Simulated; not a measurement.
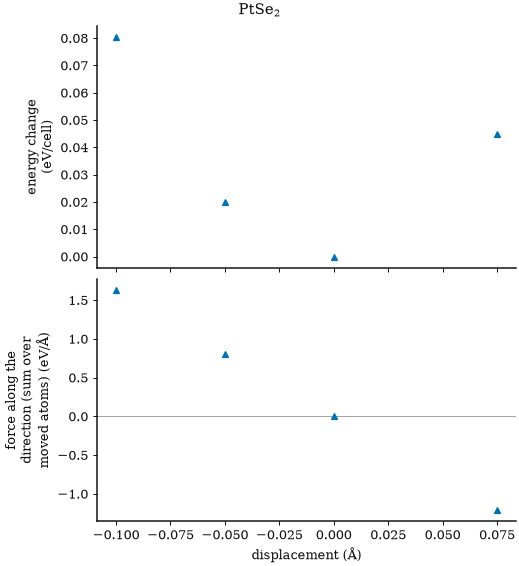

The plot gives the computed energy change and force along the direction (sum over moved atoms) against displacement for PtSe₂, space group P-3m1 (No. 164).

Starting cell:
```xyz
3
Lattice="3.7240 0.0000 0.0000 -1.8620 3.2251 0.0000 0.0000 0.0000 5.0620" Properties=species:S:1:pos:R:3 pbc="T T T"
Pt    0.0000    0.0000    0.0000
Se    0.0000    2.1501    1.2655
Se    1.8620    1.0750    3.7965
```

Computed with an electronic-structure code: all atoms of one element of a crystal moved along a line, all else fixed, by plane-wave density functional theory with PAW datasets, free energies less that of the undisturbed cell; scalar-relativistic. Level: PBEsol, no spin polarisation.

- wave cutoff: 420 eV
- k mesh: 12×12×10
- occupations: Gaussian
- smearing width: 0.15 eV
- k shift: (0, 0, 0) (mesh steps)
- start: as given
- moved element: Pt
- direction: (−0.7463, −0.4309, 0.5072) (Cartesian unit vector)

> Is the given structure stable along this path?

Yes: the energy rises on both sides of the starting structure, which is therefore a minimum along this path.

> Read off the course of the force along the direction (sum over moved atoms).

It falls from 1.63 eV/Å at displacement −0.100 Å to −1.21 eV/Å at 0.075 Å, and changes sign near 0.000 Å.

Caveats: reference crystal is not relaxed.

The computed values:

```tsv
displacement (Å)	energy change (eV/cell)	force along the direction (sum over moved atoms) (eV/Å)
-0.100	0.0804	1.63
-0.050	0.0200	0.80
0.000	0.0000	0.00
0.075	0.0450	-1.21
```

Timing: 4 of the runs behind this (PBEsol single point; inputs of 3 atoms) took 6.3 to 60 s of wall time each, on one thread of Arm Neoverse V1 or Intel Xeon 6975P-C (Granite Rapids). Launch command: `dft run input.yaml --threads 1 --pin off --max-ram 2560MiB --backend cpu --events-out ev --progress --plain --runs-dir out`. The hosts were shared, and the program was a development build.
